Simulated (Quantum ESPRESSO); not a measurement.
**Electronic-structure run of HfN (part 2 of 2)**

HfN (Fm-3m, 2 atoms in the cell); Kohn-Sham DFT of a periodic cell, PBE, PseudoDojo 0.4.1 SR PBE standard, no spin polarisation (Quantum ESPRESSO 7.5); cutoff 1142.88 eV, 10×10×10 k-mesh, fermi-dirac of 0.05 eV. The structure derives from an entry of the Crystallography Open Database.

Geometry of the input (Å; fractional positions):
```
0.0000  2.2560  2.2560
2.2560  0.0000  2.2560
2.2560  2.2560  0.0000
Hf 0.0000  0.0000  0.0000
N  0.5000  0.5000  0.5000
```

### Output, continued
```
     End of self-consistent calculation

          k = 0.0000 0.0000 0.0000 (  1989 PWs)   bands (ev):

   -43.8828 -12.2635 -12.2635 -12.2635   1.3091  15.8127  15.8127  15.8127
    18.5037  18.5037  18.5037  20.6484  20.8392  20.8392  28.3928

          k = 0.0707 0.0707-0.0707 (  2028 PWs)   bands (ev):

   -43.8769 -12.3656 -12.2720 -12.2720   1.5383  14.8912  15.2649  15.2649
    18.7333  18.8322  18.8322  21.3454  21.5767  21.5767  29.1491

          k = 0.1414 0.1414-0.1414 (  2012 PWs)   bands (ev):

   -43.8614 -12.6226 -12.2939 -12.2939   2.1550  13.2151  14.2607  14.2607
    19.1231  19.6523  19.6523  22.7873  23.2418  23.2418  30.9630

          k = 0.2121 0.2121-0.2121 (  2012 PWs)   bands (ev):

   -43.8421 -12.9224 -12.3208 -12.3208   2.9753  11.6032  13.3778  13.3778
    19.8525  20.8114  20.8114  24.0181  25.1540  25.1540  31.8287

          k = 0.2828 0.2828-0.2828 (  2024 PWs)   bands (ev):

   -43.8265 -13.1524 -12.3424 -12.3424   3.7319  10.3909  12.8054  12.8054
    21.0310  22.0053  22.0053  24.1039  26.8611  26.8611  31.1453

          k =-0.3536-0.3536 0.3536 (  2006 PWs)   bands (ev):

   -43.8205 -13.2375 -12.3505 -12.3505   4.0617   9.9143  12.6089  12.6089
    22.1157  22.5715  22.5715  23.3019  27.7146  27.7146  31.0293

          k = 0.1414-0.0000 0.0000 (  2025 PWs)   bands (ev):

   -43.8749 -12.3603 -12.2939 -12.2939   1.6015  14.2845  15.4587  15.4587
    17.9964  19.3644  19.3644  20.9286  21.0090  22.8114  29.3861

          k = 0.2121 0.0707-0.0707 (  2007 PWs)   bands (ev):

   -43.8626 -12.5498 -12.3267 -12.3090   2.0490  13.1177  14.6585  14.8645
    17.9972  20.0845  20.1929  21.8161  21.9049  24.4724  30.8582

          k = 0.2828 0.1414-0.1414 (  2013 PWs)   bands (ev):

   -43.8446 -12.8245 -12.3577 -12.3355   2.7360  11.9251  13.6000  13.9950
    18.5829  21.0106  21.2553  23.2565  23.6134  26.0343  32.1349

          k = 0.3536 0.2121-0.2121 (  2006 PWs)   bands (ev):

   -43.8278 -13.0667 -12.3752 -12.3727   3.4392  10.8696  12.9260  13.2527
    19.6061  22.0987  22.3282  24.1885  25.4911  27.1738  31.0096

          k =-0.2828-0.4243 0.4243 (  2013 PWs)   bands (ev):

   -43.8186 -13.1935 -12.4060 -12.3726   3.8780  10.2482  12.7088  12.8041
    20.9821  22.3046  22.7058  24.4114  27.1663  27.6996  30.2748

          k =-0.2121-0.3536 0.3536 (  2013 PWs)   bands (ev):

   -43.8206 -13.1661 -12.4219 -12.3512   3.8049  10.3430  12.7124  12.9001
    21.1187  22.0007  22.2717  24.5098  26.7393  27.6777  30.5599

          k =-0.1414-0.2828 0.2828 (  2004 PWs)   bands (ev):

   -43.8330 -12.9942 -12.4130 -12.3187   3.2604  11.1414  12.9904  13.4388
    19.9865  20.7804  22.2513  23.6890  25.4675  26.6748  31.4633

          k =-0.0707-0.2121 0.2121 (  2010 PWs)   bands (ev):

   -43.8510 -12.7360 -12.3795 -12.2875   2.5269  12.3861  13.6081  14.2256
    19.2978  19.6605  21.1185  22.1793  24.2967  24.9603  31.9435

          k = 0.0000-0.1414 0.1414 (  2019 PWs)   bands (ev):

   -43.8678 -12.4923 -12.3260 -12.2696   1.8833  13.7819  14.4617  15.0205
    18.9057  18.9510  19.8743  21.1614  22.8033  23.1042  30.2613

          k = 0.2828-0.0000 0.0000 (  2009 PWs)   bands (ev):

   -43.8543 -12.5911 -12.3728 -12.3728   2.2269  12.4660  15.0549  15.0549
    16.9378  21.1398  21.1398  21.4814  21.5893  25.9366  31.8594

          k = 0.3536 0.0707-0.0707 (  2015 PWs)   bands (ev):

   -43.8395 -12.7728 -12.4146 -12.4128   2.6060  11.9288  14.3369  14.6465
    17.0409  21.9485  21.9859  22.5407  22.5701  27.1219  33.0335

          k = 0.4243 0.1414-0.1414 (  2009 PWs)   bands (ev):

   -43.8239 -12.9665 -12.4695 -12.4363   3.0536  11.5388  13.4014  13.9614
    17.8456  22.8011  22.8792  23.8673  24.0943  27.7366  30.7279

          k =-0.2121-0.4950 0.4950 (  2019 PWs)   bands (ev):

   -43.8135 -13.0853 -12.5382 -12.4300   3.4286  11.1478  12.9759  13.3472
    19.0926  22.6078  23.0885  25.1253  25.9331  27.9481  29.3554

          k =-0.1414-0.4243 0.4243 (  2013 PWs)   bands (ev):

   -43.8122 -13.0937 -12.5877 -12.3980   3.5927  10.8696  12.9701  13.0611
    20.6473  21.6034  22.3415  24.9755  27.4200  27.8541  29.7269

          k =-0.0707-0.3536 0.3536 (  2010 PWs)   bands (ev):

   -43.8206 -13.0035 -12.5843 -12.3522   3.4467  10.9820  12.8920  13.4059
    20.5774  21.2015  22.1231  23.6207  26.8008  27.6446  30.5680

          k = 0.0000-0.2828 0.2828 (  2013 PWs)   bands (ev):

   -43.8355 -12.8676 -12.5056 -12.3099   3.0289  11.5389  13.1181  13.8549
    19.9265  20.2149  22.1407  22.5500  25.4378  26.6105  31.9954

          k = 0.4243 0.0000-0.0000 (  2008 PWs)   bands (ev):

   -43.8287 -12.8372 -12.4696 -12.4696   2.5945  11.9908  14.9565  14.9565
    15.9304  22.1334  22.6174  22.9651  22.9651  27.8343  32.6128

          k = 0.4950 0.0707-0.0707 (  2018 PWs)   bands (ev):

   -43.8164 -12.9480 -12.5314 -12.5019   2.7020  12.2047  14.2098  14.6936
    16.3696  22.9692  23.4382  23.6227  23.6904  28.0085  30.2390

          k =-0.1414-0.5657 0.5657 (  2018 PWs)   bands (ev):

   -43.8072 -13.0022 -12.6392 -12.4998   2.9183  12.3230  13.3825  14.1038
    17.4040  23.1894  23.6402  24.5547  25.0077  27.8143  29.0607

          k =-0.0707-0.4950 0.4950 (  2019 PWs)   bands (ev):

   -43.8047 -12.9693 -12.7622 -12.4641   3.1919  11.8586  13.2168  13.5078
    18.8476  22.2983  22.9729  24.9189  26.2633  28.3728  29.7936

          k =-0.0000-0.4243 0.4243 (  2011 PWs)   bands (ev):

   -43.8098 -12.9555 -12.7565 -12.4078   3.4125  11.2644  13.0773  13.3088
    20.5996  21.4129  22.0089  23.9833  27.4997  29.0666  29.7331

          k = 0.5657-0.0000 0.0000 (  2020 PWs)   bands (ev):

   -43.8080 -13.0096 -12.5471 -12.5471   2.5027  12.7766  15.0593  15.0593
    15.2568  22.7342  23.8137  24.1143  24.1143  27.6743  29.0852

          k =-0.0707-0.6364 0.6364 (  2024 PWs)   bands (ev):

   -43.8021 -13.0359 -12.6107 -12.5555   2.5308  13.1705  14.1177  14.8220
    16.0884  23.4336  23.9540  24.1809  24.6438  27.1667  28.5148

          k = 0.0000-0.5657 0.5657 (  2038 PWs)   bands (ev):

   -43.8008 -12.9801 -12.7359 -12.5240   2.7872  13.0054  13.3126  14.1962
    17.2626  23.1867  23.7034  24.7715  25.0175  27.3576  29.3477

          k =-0.7071 0.0000 0.0000 (  2044 PWs)   bands (ev):

   -43.8001 -13.0697 -12.5765 -12.5765   2.3873  13.3993  15.0231  15.1348
    15.1348  22.9864  24.4152  24.4152  24.4725  26.9133  27.8954

          k = 0.2828 0.1414 0.0000 (  2006 PWs)   bands (ev):

   -43.8491 -12.7040 -12.4097 -12.3217   2.4858  12.2463  14.0567  14.4762
    18.0305  20.8043  21.4219  21.7208  23.3095  25.9878  32.2982

          k = 0.3536 0.2121-0.0707 (  2015 PWs)   bands (ev):

   -43.8323 -12.9065 -12.4785 -12.3500   3.0355  11.4909  13.3094  13.8496
    18.6556  21.5544  22.4549  22.9023  24.7813  27.1641  31.6616

          k =-0.2828-0.4243 0.5657 (  2011 PWs)   bands (ev):

   -43.8187 -13.0721 -12.5122 -12.3861   3.4943  10.9213  12.9099  13.2899
    19.6588  22.3404  22.4752  24.3975  26.1930  27.8165  30.1731

          k =-0.2121-0.3536 0.4950 (  2016 PWs)   bands (ev):

   -43.8134 -13.1349 -12.5203 -12.4035   3.6745  10.6984  12.9214  12.9511
    20.8157  21.2846  22.9719  25.2045  27.0533  27.7393  29.7741

          k = 0.4243 0.1414-0.0000 (  2012 PWs)   bands (ev):

   -43.8259 -12.8887 -12.5121 -12.4316   2.8278  11.8116  14.0451  14.1806
    17.2446  22.4823  22.7576  23.0787  23.8556  27.8244  31.4290

          k =-0.2121-0.4950 0.6364 (  2021 PWs)   bands (ev):

   -43.8136 -12.9847 -12.5942 -12.4659   3.0783  11.7991  13.3583  13.7777
    18.0726  22.6713  23.3501  23.7696  25.5197  28.1527  29.6531

          k =-0.1414-0.4243 0.5657 (  2022 PWs)   bands (ev):

   -43.8071 -13.0197 -12.6656 -12.4731   3.2860  11.6153  13.1326  13.3918
    19.2821  21.5613  23.5372  25.0194  26.1187  28.5925  29.3939

          k =-0.0707-0.3536 0.4950 (  2016 PWs)   bands (ev):

   -43.8091 -12.9969 -12.6941 -12.4392   3.3754  11.3736  13.1061  13.2970
    20.3060  20.8748  23.0263  24.3262  26.9246  28.9445  29.6285

          k = 0.0000-0.2828 0.4243 (  2009 PWs)   bands (ev):

   -43.8187 -12.9586 -12.6225 -12.3883   3.2867  11.3090  13.0864  13.5542
    19.3630  22.1958  22.2688  23.3174  26.3887  28.0066  30.3587

          k =-0.1414-0.5657 0.7071 (  2020 PWs)   bands (ev):

   -43.8072 -12.9943 -12.5941 -12.5421   2.7142  12.6345  14.0492  14.1677
    16.8179  23.1818  23.5235  24.0544  24.8197  27.7653  29.1620

          k =-0.0707-0.4950 0.6364 (  2014 PWs)   bands (ev):

   -43.8020 -12.9702 -12.7062 -12.5498   2.8746  12.7764  13.3646  13.8434
    17.8025  22.3791  24.1336  24.2785  25.4460  27.8567  29.5365

          k = 0.0000-0.4243 0.5657 (  2012 PWs)   bands (ev):

   -43.8027 -12.8632 -12.8598 -12.5051   3.1303  12.1017  13.2847  13.4721
    19.1652  21.2873  23.6875  24.6110  25.8517  28.9392  30.6969

          k =-0.7071 0.1414 0.0000 (  2028 PWs)   bands (ev):

   -43.8001 -13.0242 -12.6253 -12.5900   2.5909  13.3521  14.0066  14.1538
    16.7057  23.3415  23.6466  24.4209  25.0637  27.0992  28.7365

          k =-0.1414-0.4243 0.7071 (  2016 PWs)   bands (ev):

   -43.8052 -12.9470 -12.7158 -12.5237   3.1010  12.1177  13.3261  13.4671
    18.9409  21.4547  23.8914  23.9942  26.1280  28.7145  29.9046

          k =-0.0707-0.3536 0.6364 (  2016 PWs)   bands (ev):

   -43.8020 -12.9000 -12.7840 -12.5571   3.1104  12.2439  13.2942  13.3911
    20.0344  20.1155  24.1443  24.6206  25.4110  29.3463  30.5541

          k =-0.7071 0.2828 0.0000 (  2002 PWs)   bands (ev):

   -43.8000 -12.9035 -12.7512 -12.6117   2.9533  12.8495  13.3034  13.4569
    18.8092  21.1689  24.2812  24.4300  25.1839  28.8370  30.4155

     the Fermi energy is    18.8926 ev

!    total energy              =    -133.82413363 Ry
     estimated scf accuracy    <          1.2E-11 Ry
     smearing contrib. (-TS)   =      -0.00047665 Ry
     internal energy E=F+TS    =    -133.82365698 Ry

     The total energy is F=E-TS. E is the sum of the following terms:
     one-electron contribution =      -6.32615584 Ry
     hartree contribution      =      13.56810907 Ry
     xc contribution           =     -34.85373483 Ry
     ewald contribution        =    -106.21187537 Ry

     convergence has been achieved in  11 iterations

     Forces acting on atoms (cartesian axes, Ry/au):

     atom    1 type  1   force =     0.00000000   -0.00000000   -0.00000000
     atom    2 type  2   force =    -0.00000000   -0.00000000    0.00000000

     Total force =     0.000000     Total SCF correction =     0.000000

     Computing stress (Cartesian axis) and pressure

          total   stress  (Ry/bohr**3)                   (kbar)     P=       59.28
   0.00040301   0.00000000   0.00000000           59.28        0.00        0.00
   0.00000000   0.00040301   0.00000000            0.00       59.28        0.00
   0.00000000   0.00000000   0.00040301            0.00        0.00       59.28

=------------------------------------------------------------------------------=
   JOB DONE.
=------------------------------------------------------------------------------=
```

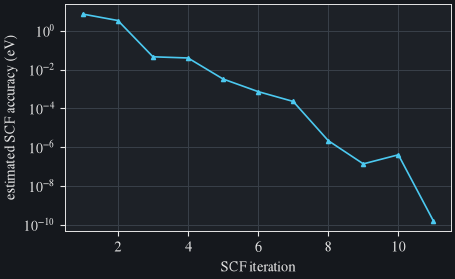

*Convergence of the self-consistent field: estimated SCF accuracy against the iteration.*

The field takes 11 iterations in all.

### Summary

```csv
quantity,value
outcome,converged
space group (tolerance 0.01 Å),Fm-3m (225)
electrons treated,17
free energy,−1820.7701 eV
Fermi energy,18.893 eV
gap on the k-point mesh,none (metallic)
pressure,5.93 GPa
largest force (length of the vector),under 0.001 eV/Å
wall time,51 s
peak memory,0.09 GiB
```

### Remarks

Spin–orbit coupling is left out, which matters for Hf. The cell holds an odd number of electrons but the run has no spin polarisation. The cell is under a pressure of 5.9 GPa at this level, so it is not at its volume of zero pressure.

Hardware used: one thread of Arm Neoverse V1. The host was shared with other jobs.
